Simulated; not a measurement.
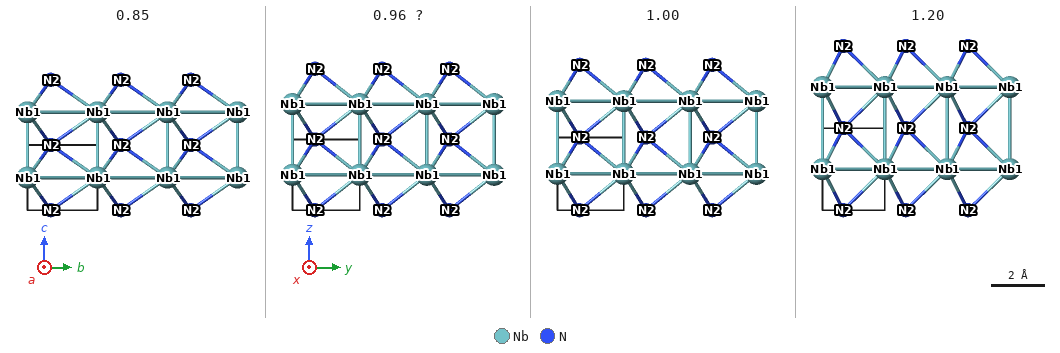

A scan of solid NbN (P-6m2): the ratio of the cell's length along z to its lengths across, counted as 1 for the reference, is changed at fixed volume (a c/a path), with the atoms kept at their fractional coordinates. x, y and z are the Cartesian axes of the input. A ball-and-stick model of the cell of the calculation, repeated 2 × 3 × 2 with one cell outlined, seen along the a axis.

Method: DFT PBEsol, scalar-relativistic, plane waves, PAW. (plane-wave cutoff 420 eV; k-point mesh 21 × 21 × 18; occupations gaussian; smearing width 0.15 eV; no spin polarisation). Energies (free energies at the smearing named) are counted from the cell as listed in its source, which wasn't relaxed.

```csv
axial ratio over its reference value,E − E(ref) (meV/atom)
0.85,511
0.92,164
0.96,?
1.00,0
1.05,−3
1.10,54
1.20,313
```

> One row is withheld. What is its energy?

A straight line between the two neighbours gives 82 meV/atom. A cubic through the four nearest rows (0.85, 0.92, 1.00, 1.05) gives, with Lagrange weights, (−0.0686)(511) + (0.5440)(164) + (0.6600)(0) + (−0.1354)(−3) = 55 meV/atom. The calculation gives 55 meV/atom, so the cubic is right to the digits shown and the straight line 27 meV/atom too high, as the curve bends upwards here.

The whole profile:

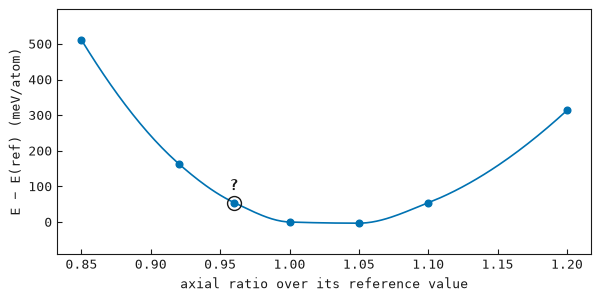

Time and hardware: 7 of the runs behind this (PBEsol single point; inputs of 2 atoms) took 10 to 15 s of wall time each (median 11 s), on one thread (processor not recorded). The program was a development build.
